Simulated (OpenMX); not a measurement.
## Energy of SnP along an even scaling of the cell

System: SnP (2 atoms in the cell).
Method: Kohn-Sham DFT of a periodic cell, PBE, OpenMX 2013 PBE set, no spin polarisation (OpenMX 3.8.5).

The 7 runs differ only in the geometry, by an even scaling of the cell at fixed fractional positions. The structure derives from a Materials Project entry.

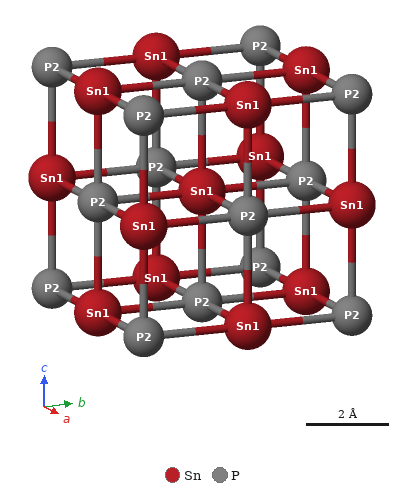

Figure 1. The structure of run 4 (ball-and-stick view of the cell 4 times as large as that of the calculation, set on its symmetry axes, seen slightly off an axis; atoms are numbered from 1 in the order of the input).

**Input of run 4**
```
System.CurrrentDirectory             ./
System.Name                          SnP
DATA.PATH                            ./DFT_DATA13
level.of.stdout                      1
level.of.fileout                     0
Species.Number                       2
<Definition.of.Atomic.Species
  Sn  Sn7.0-s3p2d2           Sn_PBE13
  P   P7.0-s2p2d1f1          P_PBE13
Definition.of.Atomic.Species>

Atoms.Number                         2
Atoms.SpeciesAndCoordinates.Unit     FRAC
<Atoms.SpeciesAndCoordinates
    1  Sn    0.5000000000    0.5000000000    0.5000000000   7.000  7.000
    2  P     0.0000000000    0.0000000000    0.0000000000   2.500  2.500
Atoms.SpeciesAndCoordinates>

Atoms.UnitVectors.Unit               Ang
<Atoms.UnitVectors
     0.0000000000    2.7793363473    2.7793363473
     2.7793363473    0.0000000000    2.7793363473
     2.7793363473    2.7793363473    0.0000000000
Atoms.UnitVectors>

scf.XcType                           GGA-PBE
scf.SpinPolarization                 off
scf.ElectronicTemperature            580.226
scf.energycutoff                     260.0
scf.maxIter                          100
scf.EigenvalueSolver                 band
scf.Kgrid                            9 9 9
scf.Mixing.Type                      rmm-diisk
scf.Init.Mixing.Weight               0.05
scf.Min.Mixing.Weight                0.001
scf.Max.Mixing.Weight                0.3
scf.Mixing.History                   25
scf.Mixing.StartPulay                8
scf.criterion                        1.0e-8
scf.stress.tensor                    on
MD.Type                              nomd
```

Command:
```bash
openmx SnP.dat -nt 1 > SnP.std
```

Run 6 has the same physical settings and fractional positions; its lattice vectors (Å) are:
```
   0.000000    2.815911    2.815911
   2.815911    0.000000    2.815911
   2.815911    2.815911    0.000000
```

**Results, with one run withheld**

```csv
run,volume per atom (Å³),"free energy per atom, from the lowest run given (meV)"
1,20.181,47.87
2,20.611,29.50
3,21.040,15.22
4,21.470,5.39
5,21.899,0.00
6,22.328,?
7,22.758,0.68
```

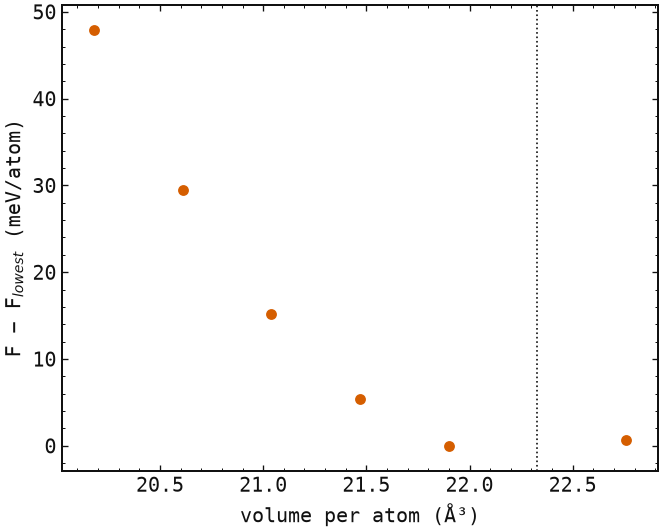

Figure 2. Free energy per atom of the runs given; the dotted line marks run 6.

What should run 6 give?

A cubic polynomial in V^(−2/3) (the Birch–Murnaghan form), fitted to the 6 runs given, misses them by at most 0.13 meV per atom. With x = V^(−2/3) − 0.13015 Å⁻², it reads F = 8.9046 + 5350 x + 6.4112e+05 x² − 8.9422e+06 x³ (meV per atom). At run 6 it gives −1.66 meV per atom, and the run itself gives −1.43. The fit has its minimum at 22.282 Å³ per atom, where V d²F/dV² gives 75.9 GPa: the bulk modulus at this level, since symmetry fixes the shape and the positions.

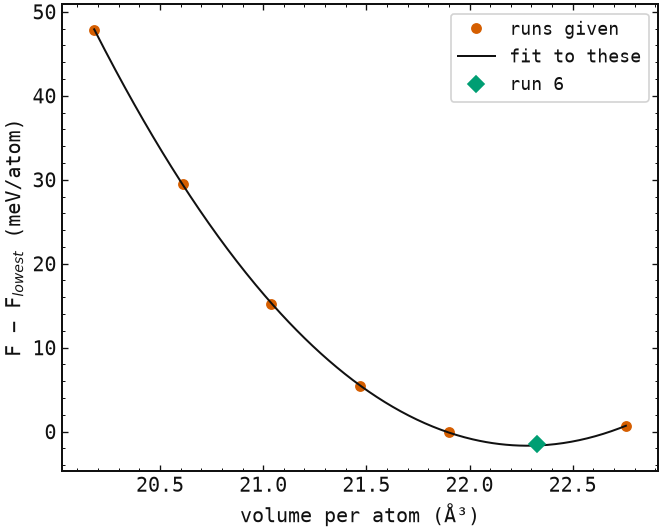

Figure 3. The fit and the withheld run.

**Some lines of the output (run 6)**
```
[...]
  Cell_Volume =    301.358304201263 (Bohr^3)
        Total energy (Hartree) at MD = 1
   kloop=0
   kloop=1
   kloop=364
```

Notes: With a small basis of atomic orbitals these values can differ much from converged plane-wave results.

Time and hardware: 7 timed runs behind this (PBE single point; inputs of 2 atoms) needed 47 to 56 s of wall time each (median 50 s), on one thread of Arm Neoverse V2. The hosts were shared with other jobs, which can slow a run.
